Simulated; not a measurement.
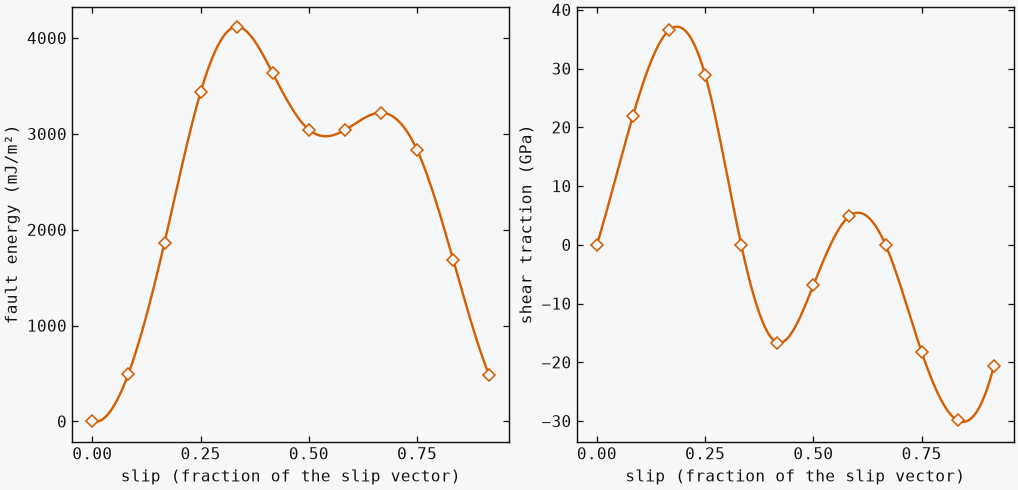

The plot gives the computed fault energy and shear traction against slip for AlN, space group P6_3mc (No. 186).

The given structure:
```
CELL_PARAMETERS angstrom
-3.10667 0.00000 0.00000
-1.55333 -2.69045 0.00000
0.00000 0.00000 9.95681
ATOMIC_POSITIONS crystal
Al 0.33333 0.33333 0.90460
Al 0.33333 0.33333 0.40460
Al 0.66667 0.66667 0.15460
Al 0.66667 0.66667 0.65460
N 0.33333 0.33333 0.09540
N 0.33333 0.33333 0.59540
N 0.66667 0.66667 0.34540
N 0.66667 0.66667 0.84540
```

How it was computed, with an electronic-structure code: rigid slide of a crystal across a plane by tilting cell vector c, one fault a cell, unrelaxed, by plane-wave density functional theory with PAW datasets, free energies less that of the undisturbed cell; scalar-relativistic. Level: r2SCAN, no spin polarisation.

- wave cutoff: 500 eV
- k mesh: 8×8×3
- occupations: Gaussian
- smearing width: 0.05 eV
- k shift: (0, 0, 0) (mesh steps)
- start: relaxed
- height of the cut: 0 (fraction of cell vector c)
- slip vector: (1, 1) (multiples of cell vectors a and b)

### How high is the barrier to slip, and is there a metastable fault?

The highest fault energy among the points, a lower bound to the barrier to rigid slip along this vector, is 4120 mJ/m² at slip 0.333; a local minimum of 3040 mJ/m² at slip 0.583 lies on this line, which needn't make it a metastable fault.

### What does the shear traction do across the range?

It goes from 0.00 GPa at slip 0.0000 to −20.68 GPa at 0.9167, not monotonically, with a high of 36.54 GPa at 0.1667 and a low of −29.90 GPa at 0.8333.

### What does the calculation give for the spacing at cut?

1.9 Å.

Note: odd k mesh can miss points on the zone edge.

Cost: 12 of the runs behind this (r2SCAN single point; inputs of 8 atoms) took 5.2 to 16 s of wall time each (median 14 s), on 2 threads of Arm Neoverse V1. Launch command: `dft run input.yaml --threads 2 --pin off --max-ram 5120MiB --backend cpu --events-out ev --progress --plain --runs-dir out`. The hosts were shared with other jobs. The program was a development build.
